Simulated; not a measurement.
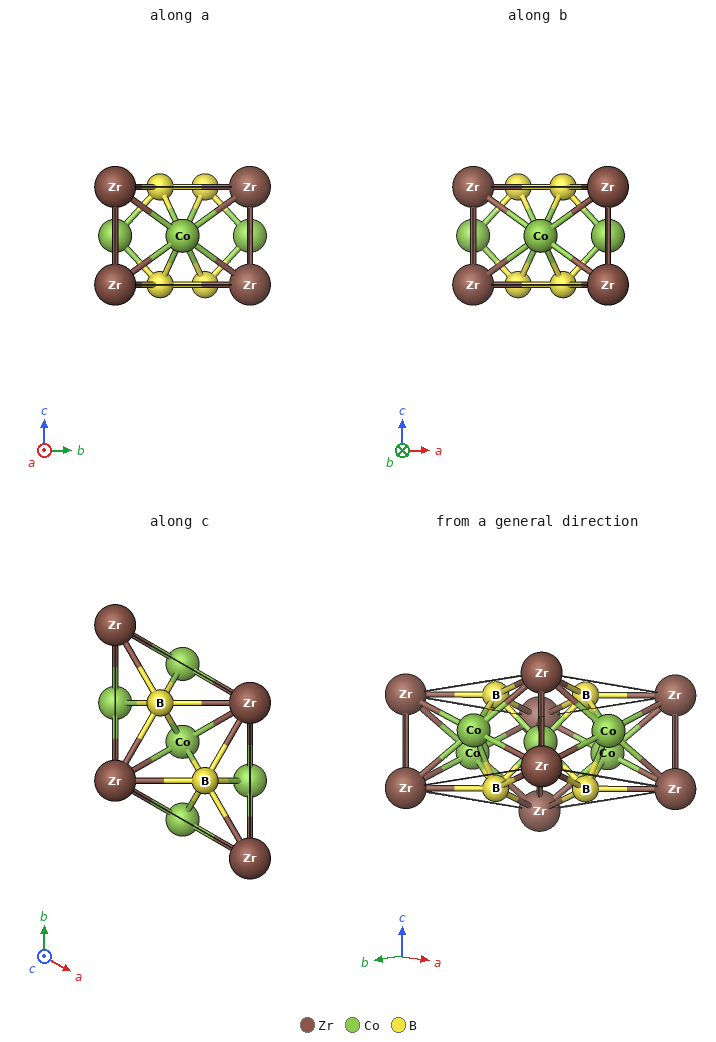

Structure drawing (ball-and-stick), viewed along the a axis, along the b axis, along the c axis and from a general direction. The box is the conventional unit cell; atoms on or close to its faces, edges and corners are drawn wherever they repeat.

Edges and angles: a = 5.007 Å, b = 5.007 Å, c = 3.145 Å, α = 90.00°, β = 90.00°, γ = 120.00°.

The composition is ZrCo3B2.

What is the Hermann-Mauguin symbol of the space group?

Answer. P6/mmm (No. 191), with Zr on 1a, Co on 3g and B on 2c.

Which textbook structure type do you recognise?

Answer. CeCo₃B₂ type.

In how many dimensions do the bonds extend?

Answer. The bonds build a three-dimensional framework.

The model was built from a structure based on an entry of the Crystallography Open Database. It was relaxed at fixed volume with the program, DFT PBE, scalar-relativistic, plane waves, PAW.

At this level of theory the cell isn't at rest (stretched, at -19 GPa), so its distances can differ from those at equilibrium, the more so the softer the solid.

Timing: the PBE fixed-volume relaxation behind this (6 atoms in its input) took 41 s on one thread (processor not recorded). Launch command: `dft run input.yaml --threads 1 --pin off --max-ram 2560MiB --backend cpu --events-out ev --progress --plain --runs-dir out`. The program was a development build.
